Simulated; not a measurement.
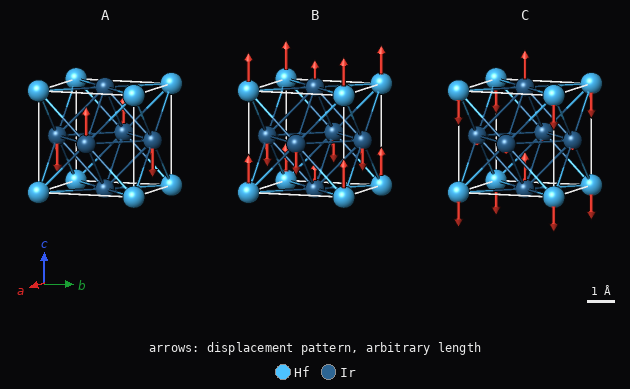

Modes of solid HfIr$_{3}$, space group Pm-3m (No. 221), at the zone centre (one member of each degenerate set). The red arrows are the displacements of the atoms (eigenvector over the root of the mass), of arbitrary overall length and sign. Style: ball-and-stick. Shown: the cell of the calculation, slightly off an axis.

The calculation used DFT LDA, scalar-relativistic, plane waves, PAW.

The frequencies depend somewhat on the k-mesh and the smearing.

**Which are infrared-active and which Raman-active?**

A is T₂u, silent by symmetry (neither infrared- nor Raman-active) (144 cm⁻¹). B is T₁u, infrared-active by symmetry (182 cm⁻¹). C is T₁u, infrared-active by symmetry (136 cm⁻¹). The crystal has a centre of inversion, so no mode is both. In a metal the free carriers screen the infrared response.

A run of the LDA phonon calculation behind this took 10 min of wall time on one thread of Arm Neoverse V2, with a peak memory of 2.1 GiB. The host was shared with other jobs. The program was a development build.
